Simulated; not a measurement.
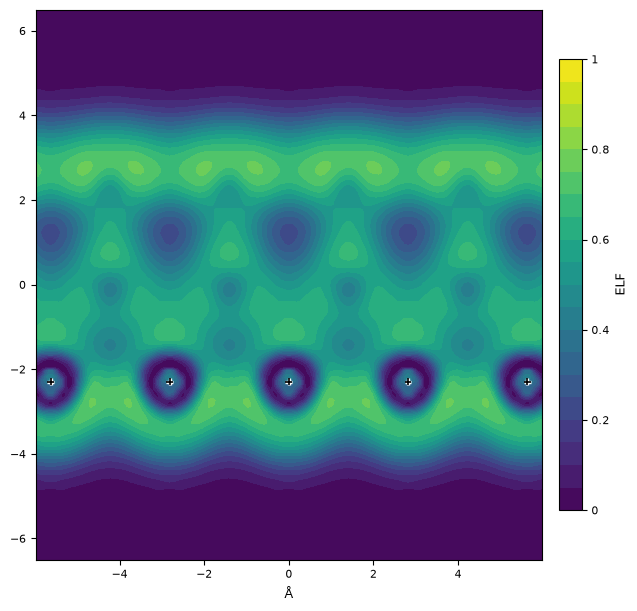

The electron localisation function on a plane through atoms (crosses mark nuclei in the plane).

Theory: DFT PBE+D3(BJ), scalar-relativistic, plane waves, PAW.

Candidates:
A. Al (slab), a = 5.63 Å, b = 5.63 Å, c = 20.60 Å, α = 90.00°, β = 90.00°, γ = 120.00°. 
B. H3W4CS8F (slab), a = 6.31 Å, b = 6.31 Å, c = 22.90 Å, α = 90.00°, β = 90.00°, γ = 120.00°. 

> Which system is this?

Candidate A: Al on the (100) plane of the calculation cell, a cut from vacuum to vacuum, which holds Al. Al–Al (2.82 Å): the ELF peaks at about 0.70 between the atoms.

Time and hardware: of two timed runs behind this (PBE+D3(BJ) relaxation), the shorter took 6.5 s of wall time and the longer 5.8 min, on 2 threads of Arm Neoverse V1. Shared hosts; development build.
